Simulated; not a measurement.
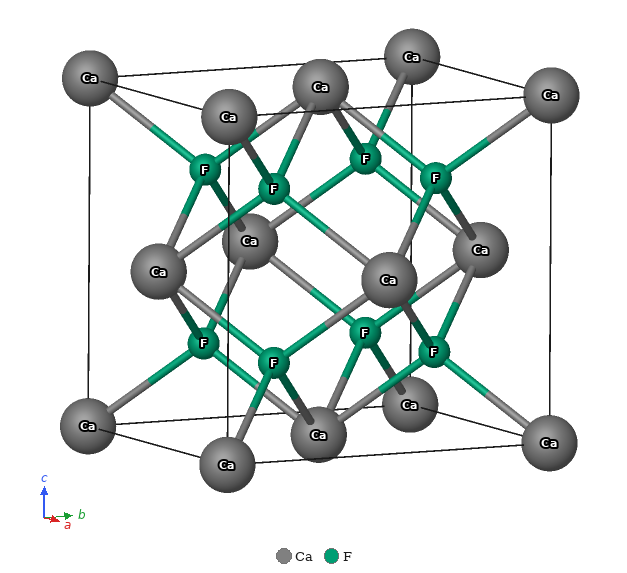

Ball-and-stick representation of a periodic structure, projected slightly off an axis. The lines enclose the drawn cell (a repeat of the simulation cell); boundary atoms appear with their images.

CaF2, a = 5.51 Å, b = 5.51 Å, c = 5.51 Å, α = 89.19°, β = 89.19°, γ = 90.00°.

Computed with DFT PBE, scalar-relativistic, plane waves, PAW. Settings: an energy cutoff of 420 eV, k-points about 0.28 Å⁻¹ apart, Gaussian smearing of 0.02 eV, no spin polarisation.

Question: What is the electronic character?

Answer: An insulator at this level, with a gap of 7.14 eV.

Question: Under what pressure is the structure?

Answer: The computed pressure is 0.0 GPa, close to zero.

The model was built from a structure listed in the Materials Project. Later steps of the study changed the cell or its atoms. It went into a calculation with the program.

Timing: the run behind this (6 atoms in its input, 2 SCF iterations) took 25 s (wall time) on one thread of Intel Xeon Platinum 8259CL (Skylake/Cascade Lake), with a peak memory of 0.44 GiB. The host was shared, so the time is rough. The program was a development build.
